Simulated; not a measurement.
Read the following structure.

```xyz
6
Lattice="4.0128 0.0000 0.0000 -2.0064 3.4752 0.0000 0.0000 0.0000 10.0794" Properties=species:S:1:pos:R:3 pbc="T T T"
Ge    2.0064    1.1584    0.4096
Ge    0.0000    2.3168    7.2125
Ge    0.0000    0.0000    3.6860
Ge    2.0064    1.1584    2.8669
Ge    0.0000    2.3168    9.6698
Ge    0.0000    0.0000    6.3934
```

### Interpret the file: composition, symmetry and coordination.

The element is germanium. Space group: P-3m1 (No. 164). Lattice: primitive hexagonal. The cell holds six atoms. Taking every contact within bonding distance, one finds Ge 4.

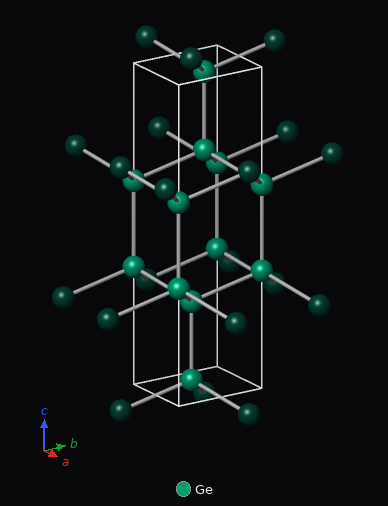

Shown here is a ball-and-stick view of the crystal, taken slightly off an axis. Thin lines show the conventional unit cell, with boundary atoms drawn in all their periodic places. Periodic images bonded to atoms of the box are shown as well, in fainter colours. Colours: germanium teal.

The cell started as a measured structure from the Crystallography Open Database. The cell was then strained or its atoms displaced on purpose. It went into a calculation with the program.

At this level of theory the run's own cell isn't at rest (force components up to 1.0 eV/Å), so its distances can differ from those at equilibrium, the more so the softer the solid.

Timing: a run of the r2SCAN single point behind this (6 atoms in its input) took 27 s of wall time on 2 threads of Arm Neoverse V1, with a peak memory of 0.83 GiB. Launch command: `dft run input.yaml --threads 2 --pin off --max-ram 5120MiB --backend cpu --events-out ev --progress --plain --runs-dir out`. The host was shared, so the time is rough. The program was a development build.
